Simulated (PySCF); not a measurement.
## Converge calculation of C

The run: converge calculation of C (2 atoms in the cell). Method and program: Kohn-Sham DFT of a periodic cell in Gaussian orbitals, PBE0, pob-dzvp-rev2 (all-electron), no spin polarisation (PySCF 2.14.0).

The structure derives from an entry of the Crystallography Open Database. It belongs to a series of runs on one base structure; here: auxiliary basis = 1.8.

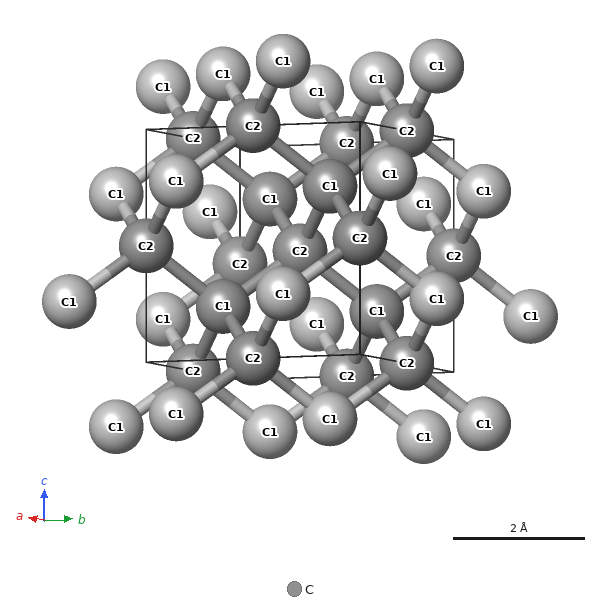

**Figure 1.** The input geometry (ball-and-stick view of the cell 4 times as large as that of the calculation, set on its symmetry axes, seen at an oblique angle; neighbours outside the cell are drawn fainter; atoms are numbered from 1 in the order of the input). An atom can appear more than once, as a periodic image.

## The input
```python
import json
import numpy as np
from pyscf.pbc import gto, scf, dft, df

cell = gto.Cell()
cell.basis = 'pob-dzvp-rev2'
cell.fromfile('C.xyz')
cell.exp_to_discard = 0.1
cell.precision = 1e-08
cell.max_memory = 2940  # MB
cell.verbose = 4
cell.build()

res = {}
kpts = cell.make_kpts([2, 2, 2])
mf = dft.KRKS(cell, kpts, xc='pbe0', exxdiv='ewald')
mf = mf.density_fit()
mf.with_df.auxbasis = df.aug_etb(cell, beta=1.8)
mf.with_df._cderi_to_save = 'cderi.h5'
mf.with_df.build(j_only=False)
mf = mf.smearing(sigma=0.00183747, method='fermi')  # hartree
mf.conv_tol = 1e-07
mf.max_cycle = 60

mf.kernel()
res.update(converged=bool(mf.converged), e_tot=mf.e_tot, nelec=cell.nelectron, nao=cell.nao, mesh=list(map(int, cell.mesh)), a=cell.lattice_vectors().tolist(), coords=cell.atom_coords().tolist(),
           mo_energy=[np.real(x).tolist() for x in mf.mo_energy], mo_occ=[np.real(x).tolist() for x in mf.mo_occ])
res.update(e_free=mf.e_free, e_zero=mf.e_zero)
res.update(kpts=cell.get_scaled_kpts(kpts).tolist())
res['parts'] = {k: float(np.real(v)) for k, v in mf.scf_summary.items() if np.isscalar(v)}
json.dump(res, open('results.json', 'w'))
if not mf.converged:
    raise SystemExit('SCF not converged')

print('levels (eV)')
for i, kp in enumerate(res['kpts'][:40]):
    print('k %7.4f %7.4f %7.4f  ' % tuple(kp), ' '.join('%.3f' % (x * 27.211386) for x in res['mo_energy'][i][:11]))

# Mulliken populations
dm, s = np.asarray(mf.make_rdm1()), np.asarray(mf.get_ovlp())
sites = cell.aoslice_by_atom()[:, 2:]
tot = np.einsum('kij,kji->i', dm, s).real / len(kpts)
res['mulliken'] = [cell.atom_charge(i) - tot[a0:a1].sum() for i, (a0, a1) in enumerate(sites)]
print('Mulliken charges', np.round(res['mulliken'], 5))
res['meta_lowdin'] = mf.mulliken_meta()[1].tolist()
res['done'] = True
json.dump(res, open('results.json', 'w'))
```

## File C.xyz
```
2
Lattice="0.0000000000 1.7833700000 1.7833700000 1.7833700000 0.0000000000 1.7833700000 1.7833700000 1.7833700000 0.0000000000" Properties=species:S:1:pos:R:3 pbc="T T T"
C      2.6750550000      2.6750550000      2.6750550000
C      1.7833700000      1.7833700000      1.7833700000
```

Launch command:
```bash
OMP_NUM_THREADS=2 python -u run.py > log
```

## Log
```
Discarded 0 diffused primitive functions, 0 contracted functions
ETB for C: l = 0, exps = 0.47094292 * 1.8^n , n = 0..14
ETB for C: l = 1, exps = 0.4452317481066434 * 1.8^n , n = 0..10
ETB for C: l = 2, exps = 0.42092428 * 1.8^n , n = 0..8
ETB for C: l = 3, exps = 0.6670701318450671 * 1.8^n , n = 0..3
ETB for C: l = 4, exps = 1.05715584 * 1.8^n , n = 0..1

******** <class 'pyscf.pbc.df.df.GDF'> ********
auxbasis = {'C': [[0, [np.float64(1765.1570178413865), 1]], [0, [np.float64(980.642787689659), 1]], [0, [np.float64(544.8015487164773), 1]], [0, [np.float64(302.66752706470953), 1]], [0, [np.float64(168.14862614706087), 1]], [0, [np.float64(93.41590341503381), 1]], [0, [np.float64(51.89772411946323), 1]], [0, [np.float64(28.83206895525735), 1]], [0, [np.float64(16.017816086254083), 1]], [0, [np.float64(8.8987867145856), 1]], [0, [np.float64(4.943770396992), 1]], [0, [np.float64(2.7465391094400005), 1]], [0, [np.float64(1.5258550608), 1]], [0, [np.float64(0.847697256), 1]], [0, [np.float64(0.47094292), 1]], [1, [np.float64(158.96853648672828), 1]], [1, [np.float64(88.31585360373793), 1]], [1, [np.float64(49.06436311318774), 1]], [1, [np.float64(27.25797950732652), 1]], [1, [np.float64(15.143321948514732), 1]], [1, [np.float64(8.41295663806374), 1]], [1, [np.float64(4.6738647989243), 1]], [1, [np.float64(2.5965915549579446), 1]], [1, [np.float64(1.4425508638655247), 1]], [1, [np.float64(0.8014171465919582), 1]], [1, [np.float64(0.4452317481066434), 1]], [2, [np.float64(46.38568971081186), 1]], [2, [np.float64(25.7698276171177), 1]], [2, [np.float64(14.316570898398721), 1]], [2, [np.float64(7.953650499110401), 1]], [2, [np.float64(4.418694721728), 1]], [2, [np.float64(2.45483040096), 1]], [2, [np.float64(1.3637946672), 1]], [2, [np.float64(0.7576637039999999), 1]], [2, [np.float64(0.42092428), 1]], [3, [np.float64(3.890353008920432), 1]], [3, [np.float64(2.1613072271780176), 1]], [3, [np.float64(1.200726237321121), 1]], [3, [np.float64(0.6670701318450671), 1]], [4, [np.float64(1.902880512), 1]], [4, [np.float64(1.05715584), 1]]]}
exp_to_discard = 0.1
len(kpts) = 8
Drop 0 primitive fitting functions
make aux basis, num shells = 82, num cGTOs = 278
auxcell.rcut 10.895638670787083

******** <class 'pyscf.pbc.df.rsdf_builder._RSGDFBuilder'> ********
mesh = [7 7 7] (343 PWs)
ke_cutoff = 7.820987783572838
omega = 0.34121249501821643
exclude_d_aux = True
exclude_dd_block = True
j2c_eig_always = False
has_long_range = True

******** <class 'pyscf.pbc.scf.smearing.SmearingKRKS'> ********
method = SmearingKRKS
initial guess = minao
damping factor = 0
level_shift factor = 0
DIIS = <class 'pyscf.scf.diis.CDIIS'>
diis_start_cycle = 1
diis_space = 8
diis_damp = 0
SCF conv_tol = 1e-07
SCF conv_tol_grad = None
SCF max_cycles = 60
direct_scf = True
direct_scf_tol = 1e-13

******** PBC SCF flags ********
N kpts = 8
Exchange divergence treatment (exxdiv) = ewald
    madelung (= occupied orbital energy shift) = 0.34011513662790605
    Total energy shift due to Ewald probe charge = -1/2 * Nelec*madelung = -2.04069081977
Smearing method = fermi
DF object = <pyscf.pbc.df.df.GDF object>
XC functionals = pbe0
small_rho_cutoff = 0
radial grids:
    Treutler-Ahlrichs [JCP 102, 346 (1995); DOI:10.1063/1.469408] (M4) radial grids

becke partition: Becke, JCP 88, 2547 (1988); DOI:10.1063/1.454033
pruning grids: <function nwchem_prune>
grids dens level: 3
symmetrized grids: False
atomic radii adjust function: <function treutler_atomic_radii_adjust>
Set gradient conv threshold to 0.000316228

******** <class 'pyscf.pbc.df.rsdf_builder._RSNucBuilder'> ********
mesh = [9 9 9] (729 PWs)
ke_cutoff = 13.903978281907268
omega = 0.4704335680132057
exclude_d_aux = False
exclude_dd_block = True
j2c_eig_always = False
has_long_range = True
tot grids = 27685
cell vol = 76.5510173  sum(weights) = 76.9065994
nelec by numeric integration = 12.007925614229194
init E= -76.8027342558773
    sigma = 0.00183747  Optimized mu = 0.581540134036  entropy = -0
nelec by numeric integration = 12.003892056083163
    Total E(T) = -75.9934191455393  Free energy = -75.9934191455393  E0 = -75.9934191455393
cycle= 1 E= -75.9934191455393  delta_E= 0.809  |g|= 0.272  |ddm|=    6
    sigma = 0.00183747  Optimized mu = 0.637513566597  entropy = -0
nelec by numeric integration = 12.00420588688188
    Total E(T) = -75.9961286913762  Free energy = -75.9961286913762  E0 = -75.9961286913762
cycle= 2 E= -75.9961286913762  delta_E= -0.00271  |g|= 0.0449  |ddm|= 0.655
    sigma = 0.00183747  Optimized mu = 0.624664894912  entropy = -0
nelec by numeric integration = 12.004170931839472
    Total E(T) = -75.9961902754337  Free energy = -75.9961902754337  E0 = -75.9961902754337
cycle= 3 E= -75.9961902754337  delta_E= -6.16e-05  |g|= 0.00214  |ddm|= 0.109
    sigma = 0.00183747  Optimized mu = 0.62501615558  entropy = -0
nelec by numeric integration = 12.00417555970392
    Total E(T) = -75.9961908532169  Free energy = -75.9961908532169  E0 = -75.9961908532169
cycle= 4 E= -75.9961908532169  delta_E= -5.78e-07  |g|= 0.000102  |ddm|= 0.00489
    sigma = 0.00183747  Optimized mu = 0.624997243431  entropy = -0
nelec by numeric integration = 12.004175872765352
    Total E(T) = -75.9961908552824  Free energy = -75.9961908552824  E0 = -75.9961908552824
cycle= 5 E= -75.9961908552824  delta_E= -2.07e-09  |g|= 3.9e-05  |ddm|= 0.00061
    sigma = 0.00183747  Optimized mu = 0.62499542481  entropy = -0
```

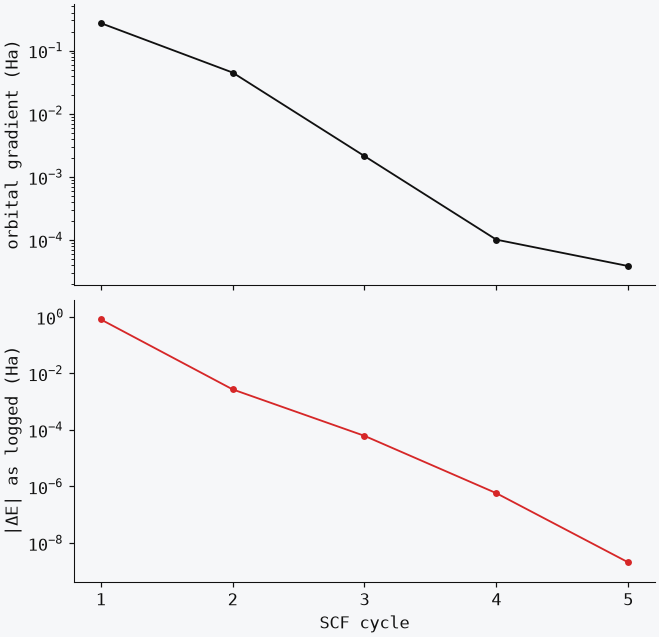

**Figure 2.** Convergence of the self-consistent field: orbital gradient and size of the energy change against the SCF cycle. The residual falls at every step.

```
nelec by numeric integration = 12.004175880309727
    Total E(T) = -75.9961908552662  Free energy = -75.9961908552662  E0 = -75.9961908552662
Extra cycle  E= -75.9961908552662  delta_E= 1.62e-11  |g|= 4.69e-05  |ddm|= 7.73e-05
converged SCF energy = -75.9961908552662
levels (eV)
k  0.0000  0.0000  0.0000   -260.826 -260.806 -10.441 12.560 12.560 12.560 21.002 21.002 21.002 30.062 37.208
k -0.0000 -0.0000  0.5000   -260.825 -260.814 -4.138 -1.640 9.587 9.587 24.023 24.024 24.937 32.105 38.641
k  0.0000  0.5000 -0.0000   -260.825 -260.814 -4.138 -1.640 9.587 9.587 24.023 24.024 24.937 32.105 38.641
k  0.0000  0.5000  0.5000   -260.820 -260.820 -0.961 -0.961 5.883 5.883 20.055 20.055 33.100 33.100 39.926
k  0.5000  0.0000  0.0000   -260.825 -260.814 -4.138 -1.640 9.587 9.587 24.023 24.024 24.937 32.105 38.641
k  0.5000  0.0000  0.5000   -260.820 -260.820 -0.961 -0.961 5.883 5.883 20.055 20.055 33.100 33.100 39.926
k  0.5000  0.5000  0.0000   -260.820 -260.820 -0.961 -0.961 5.883 5.883 20.055 20.055 33.100 33.100 39.926
k  0.5000  0.5000  0.5000   -260.825 -260.814 -4.138 -1.640 9.587 9.587 24.024 24.024 24.937 32.105 38.641
Mulliken charges [-0.00014  0.00014]
 ** Mulliken pop on meta-lowdin orthogonal AOs **
 ** Mulliken pop  **
pop of  0 C 1s            1.99989
pop of  0 C 2s            0.92600
pop of  0 C 3s            0.00170
pop of  0 C 2px           1.01897
pop of  0 C 2py           1.01897
pop of  0 C 2pz           1.01897
pop of  0 C 3px           0.00377
pop of  0 C 3py           0.00377
pop of  0 C 3pz           0.00377
pop of  0 C 3dxy          0.00139
pop of  0 C 3dyz          0.00139
pop of  0 C 3dz^2         0.00001
pop of  0 C 3dxz          0.00139
pop of  0 C 3dx2-y2       0.00001
pop of  1 C 1s            1.99989
pop of  1 C 2s            0.92599
pop of  1 C 3s            0.00170
pop of  1 C 2px           1.01897
pop of  1 C 2py           1.01897
pop of  1 C 2pz           1.01897
pop of  1 C 3px           0.00377
pop of  1 C 3py           0.00377
pop of  1 C 3pz           0.00377
pop of  1 C 3dxy          0.00139
pop of  1 C 3dyz          0.00139
pop of  1 C 3dz^2         0.00001
pop of  1 C 3dxz          0.00139
pop of  1 C 3dx2-y2       0.00001
 ** Mulliken atomic charges  **
charge of    0C =     -0.00001
charge of    1C =      0.00001
```

## Summary

| quantity | value |
| --- | --- |
| outcome | converged |
| space group (tolerance 0.01 Å) | Fd-3m (227) |
| electrons in bands | 12 |
| free energy | −2067.9617 eV |
| total energy | −2067.9617 eV |
| Fermi energy | 17.007 eV |
| gap on the k-point mesh | 7.49 eV |
| hardware | 2 threads of Arm Neoverse V2, 24 GiB of memory available, shared host |
| wall time | 26 s (CPU time 48 s) |
| peak memory | 0.56 GiB |

## Notes

Points of doubt noted for this run: coarse mesh; mesh coarse for exact exchange. The mesh needn't hold the band edges, so the true gap of this method can differ. The k-point mesh may be coarse for a cell of this size, so the results may not be converged.
